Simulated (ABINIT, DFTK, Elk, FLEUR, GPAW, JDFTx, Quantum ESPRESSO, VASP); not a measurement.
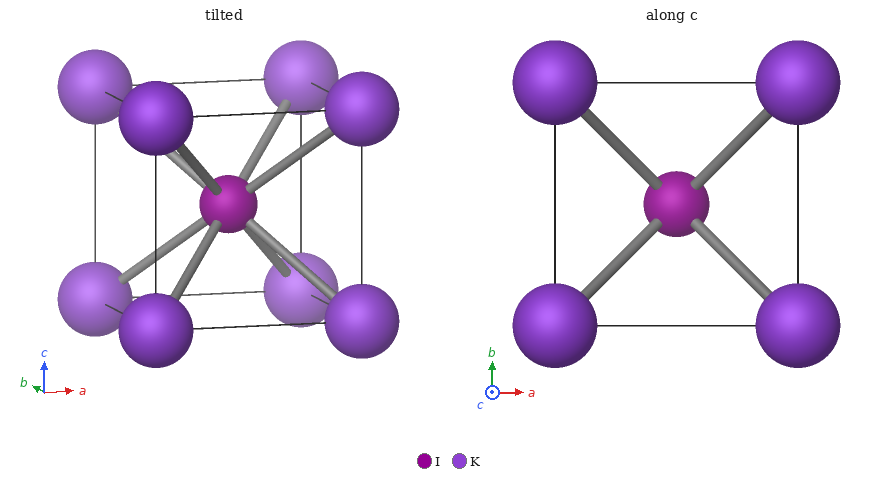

KI, caesium chloride (CsCl, B2) type, space group Pm-3m (No. 221), a = 4.291 Å, b = 4.291 Å, c = 4.291 Å, α = 90.00°, β = 90.00°, γ = 90.00°. The crystal in a ball-and-stick representation, seen slightly off an axis and along the c axis. The edges of the conventional unit cell are marked. The cell is a structure listed in the Materials Project. Other forms of this composition are known.

One fixed geometry in eight programs or potential sets. Alike in all runs: functional PBE; k mesh 6 × 6 × 6 on the run's cell of 2 atoms; occupations fermi-dirac, width 0.05 eV; no spin polarisation; no spin-orbit coupling. A dash marks a pressure that wasn't computed or isn't reliable.

| program | gap (eV) | pressure (GPa) |
| --- | --- | --- |
| ABINIT (JTH PAW PBE v2.0) | 3.33 | 0.5 |
| Quantum ESPRESSO (SSSP 1.3 efficiency) | 3.33 | 0.5 |
| VASP (PBE potentials, release 64 I, K_sv) | 3.33 | 0.5 |
| FLEUR (all-electron) | 3.33 | - |
| JDFTx (PseudoDojo 0.5 standard) | 3.33 | 0.5 |
| GPAW (PAW data 1.2.1) | ? | ? |
| Elk (all-electron) | 3.33 | - |
| DFTK (PseudoDojo 0.4.1 standard) | 3.33 | 0.5 |

Estimate the row of GPAW (PAW data 1.2.1).

Answer. A gap of 3.34 eV and a pressure of 0.5 GPa. The other rows span 3.33 to 3.33 eV and 0.5 to 0.5 GPa.

Is this cell larger or smaller than the equilibrium cell of this functional?

Answer. Smaller: all pressures given are positive (0.5 to 0.5 GPa), so its volume would grow, if only a little in a stiff crystal.

Gaps are the least found on the k-mesh, which can miss the band edges. Plane-wave pressures hold the error of each finite cutoff.

Notes on single rows: JDFTx (PseudoDojo 0.5 standard): the empty levels aren't tightly converged.

Caveat: spin-orbit coupling is left out, which shifts the gaps of compounds of heavy elements.

Time and hardware: PBE single point in Quantum ESPRESSO, 23 s on one thread. The times give a sense of scale. The hosts were shared, so the times are rough. The version of Quantum ESPRESSO was 7.5.
